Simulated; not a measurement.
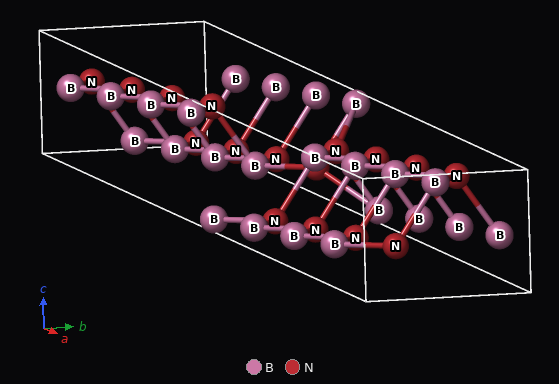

A ball-and-stick rendering, viewed slightly off an axis. Lines trace the edges of the conventional unit cell.

BN, space group C2 (No. 5), a = 20.58 Å, b = 3.62 Å, c = 2.56 Å, α = 90.00°, β = 94.76°, γ = 90.00°.

Method used: unnamed code, DFT PBE, scalar-relativistic, plane waves, PAW. It ran with a basis cut at 420 eV, k-points about 0.29 Å⁻¹ apart, Gaussian smearing of 0.05 eV, no spin polarisation.

Is it conducting or gapped at this level?

An insulator at this level, with a gap of 3.38 eV on the k-mesh (the true edges may lie between mesh points, so the gap can be somewhat smaller).

Give the pressure and its sign.

The computed pressure is 20.0 GPa (compressed: it would expand). The stress isn't hydrostatic: its largest component is 22.9 GPa in size.

The model was built from a structure listed in the Materials Project. The cell was then strained or its atoms displaced on purpose. It was run through an electronic-structure code as a DFT input.

At this level of theory the run's own cell isn't at rest (compressed, at 20 GPa and forces up to 13.7 eV/Å), so its distances can differ from those at equilibrium, the more so the softer the solid.

Cost: the PBE single point behind this (16 atoms in its input) needed 12 s of wall time on 2 threads of Intel Xeon Platinum 8488C (Sapphire Rapids), with a peak memory of 0.56 GiB. The command was `dft run input.yaml --threads 2 --pin off --max-ram 5120MiB --backend cpu --events-out ev --progress --plain --runs-dir out`. The host was shared, and the program was a development build.
